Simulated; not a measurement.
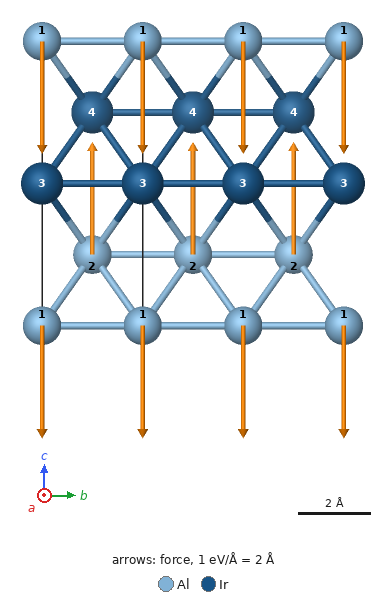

Starting geometry of solid AlIr (set up in P4/nmm) with the computed forces as orange arrows. The picture is a ball-and-stick view of the cell of the calculation, repeated 1 × 3 × 1 with one cell outlined, seen along the a axis.

Case: superlattice of 2 and 2 planes along [0 0 1].

Method: DFT PBE, scalar-relativistic, plane waves, PAW.

Input file:
```yaml
crystal:
  lattice:
    - [2.7973589319, 0.0, 0.0]
    - [0.0, 2.7973589319, 0.0]
    - [0.0, 0.0, 7.9121258805]
  atoms:
    - { symbol: Al, position: [0.0, 0.0, 0.0] }
    - { symbol: Al, position: [0.5, 0.5, 0.25] }
    - { symbol: Ir, position: [0.0, 0.0, 0.5] }
    - { symbol: Ir, position: [0.5, 0.5, 0.75] }
basis:
  ecutwfc: 420
kpoints:
  mp_grid: { grid: [12, 12, 6] }
hamiltonian:
  xc: pbe
scf:
  occupations: { method: gaussian, width: 0.1 }
output:
  forces: true
  stress: true
  eigenvalues: true
  populations: true
relax:
  adjacent_minimum: "off"
  f_tol: 0.01
  max_steps: 45
  cell: { stress_tol: 0.05 }
```

Launched with:
```bash
dft run input.yaml --threads 2 --pin off --max-ram 5120MiB --backend cpu --events-out ev --progress --plain --runs-dir out
```

Question: Is this structure relaxed? If not, where do the atoms go?

Answer: It isn't relaxed: the largest force vector, on Al atoms, is 1.57 eV/Å. The atoms end up moving mostly along the starting forces (cosine between the two patterns 0.99). After 6 accepted moves (7 points after the start) the energy has fallen by 0.432 eV per cell of the calculation. Largest force component: 1.6 eV/Å at the start, 0.00067 eV/Å at the end. Pressure: −10.38 GPa at the start and 0.00 GPa at the end. The SCF was repeated once at an unchanged geometry on a basis and grid sized afresh for the cell, which shifted the energy by 0.6 meV per cell of the calculation at most. The largest moves relative to the cell, 0.21 Å, are those of Al1 and Al2. Al1 goes along −c. Largest moves by element: Al 0.21 Å, Ir 0.03 Å. The volume changes by −2.8 %, with a = b 2.797 → 2.796 Å (−0.1 %), c 7.912 → 7.702 Å (−2.7 %). Some distances before and after: Al1–Al2 2.797 → 3.068 Å, Al1–Ir4 2.797 → 2.599 Å. The space group stays P4/nmm (No. 129).

The PBE cell relaxation behind this (4 atoms in its input) needed 36 s of wall time on 2 threads of Arm Neoverse V1, with a peak memory of 0.43 GiB. The host was shared with other jobs. The program was a development build.
